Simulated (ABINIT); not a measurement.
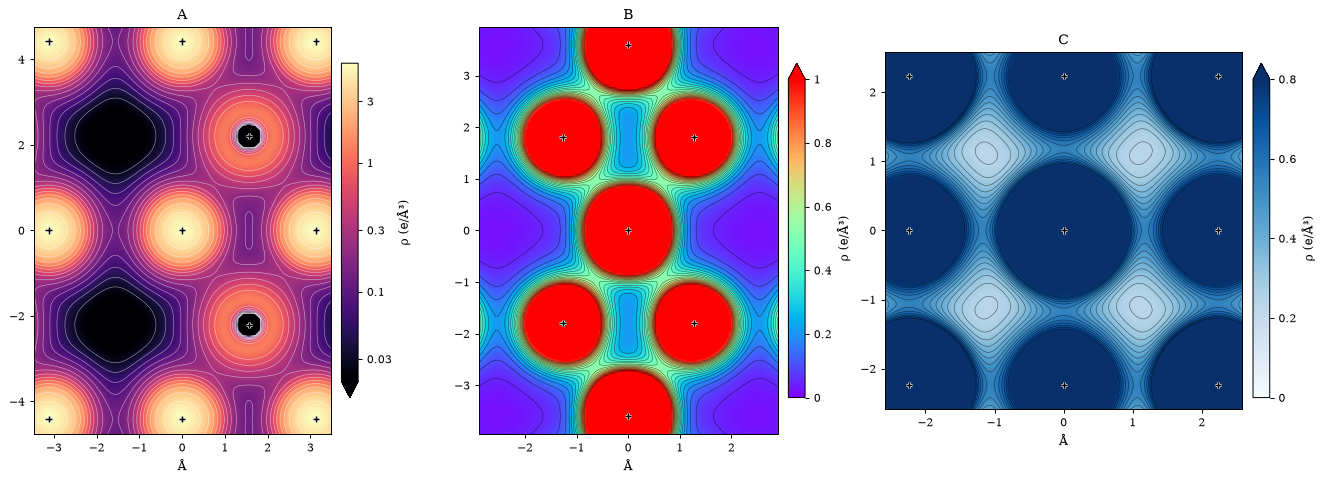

The valence pseudo-density of 3 systems, each on a plane through atoms (crosses mark nuclei in the plane).

All numbers below come from Kohn-Sham DFT of a periodic cell, PBE, JTH PAW PBE v2.0 (ABINIT 10.8.3).

System 1: ZrO2, the (110) plane of the conventional cell. Space group Fm-3m; a structure from a database of computed crystals, not necessarily the ambient phase; computed pressure about 3 GPa in this cell.

```yaml
crystal:
  lattice:
    - [5.09015, 0.00000, 0.00000]
    - [0.00000, 5.09015, 0.00000]
    - [0.00000, 0.00000, 5.09015]
  atoms:
    - { symbol: Zr, position: [0.00000, 0.00000, 0.00000] }
    - { symbol: Zr, position: [0.50000, 0.50000, 0.00000] }
    - { symbol: Zr, position: [0.50000, 0.00000, 0.50000] }
    - { symbol: Zr, position: [0.00000, 0.50000, 0.50000] }
    - { symbol: O, position: [0.75000, 0.25000, 0.25000] }
    - { symbol: O, position: [0.25000, 0.75000, 0.25000] }
    - { symbol: O, position: [0.25000, 0.25000, 0.75000] }
    - { symbol: O, position: [0.75000, 0.75000, 0.75000] }
    - { symbol: O, position: [0.25000, 0.25000, 0.25000] }
    - { symbol: O, position: [0.75000, 0.75000, 0.25000] }
    - { symbol: O, position: [0.75000, 0.25000, 0.75000] }
    - { symbol: O, position: [0.25000, 0.75000, 0.75000] }
```

System 2: NbC, the (001) plane of the conventional cell. Space group Fm-3m; computed pressure about 3 GPa in this cell.

System 3: Ag2S, the (110) plane of the conventional cell. Space group Fm-3m; a structure from a database of computed crystals, not necessarily the ambient phase.

Which map belongs to which system?

Panel A is system 3, Ag2S: the plane holds Ag and S. Ag–S (2.71 Å): ρ at the midpoint is about 0.28 e/Å³. Panel B is system 1, ZrO2: the plane holds Zr and O. Zr–O (2.20 Å): the density is about 0.53 e/Å³ at the midpoint. Panel C is system 2, NbC: the plane holds Nb and C. Nb–C (2.23 Å): ρ at the midpoint is about 0.56 e/Å³.

Wall times: PBE single point (2 runs, 2 to 3 atoms), 8.5 to 25 s each; PBE band structure (3 atoms), 60 s. They ran on one thread of Arm Neoverse V2. Launch command: `abinit run.abi > log 2>&1`. This isn't a like-for-like benchmark. The hosts were shared with other jobs.
